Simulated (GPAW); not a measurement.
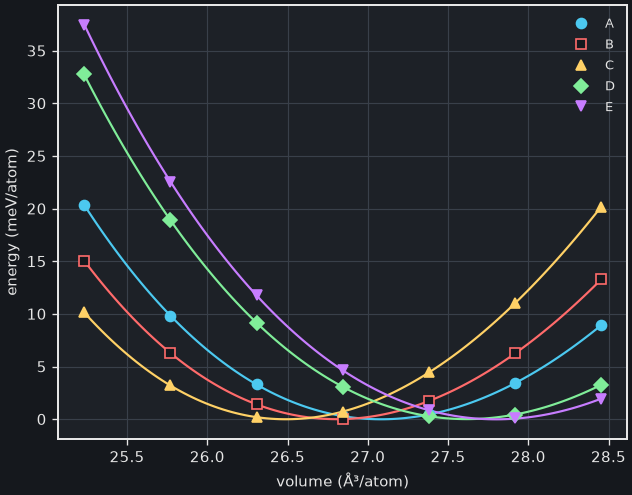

The plot gives the computed energy against volume, with one curve for each functional, for Sr₃SnO (space group Pm-3m). The labels are replaced by letters. In alphabetical order the cases are: AM05; BLYP + D3; C09-vdW; RPBE + D4; revPBE + D4.

Method: PAW DFT in plane waves, on a grid or in atomic orbitals, no spin polarisation; energies at scaled volumes of the given cell, shape and fractions fixed, counted from the fit's minimum, third-order Birch-Murnaghan fit (GPAW 26.7.0). All runs: no spin polarisation.

k mesh 4×4×4; occupations Fermi–Dirac; smearing width 0.05 eV; wave cutoff 800 eV.

Which letter stands for which functional?

A: BLYP + D3; B: AM05; C: C09-vdW; D: revPBE + D4; E: RPBE + D4.

Timing: 5 timed runs behind this (inputs of 5 atoms) needed 4.3 to 11 min of wall time each (median 4.7 min), on one thread of various AMD EPYC and Intel Xeon processors. The hosts were shared with other jobs.
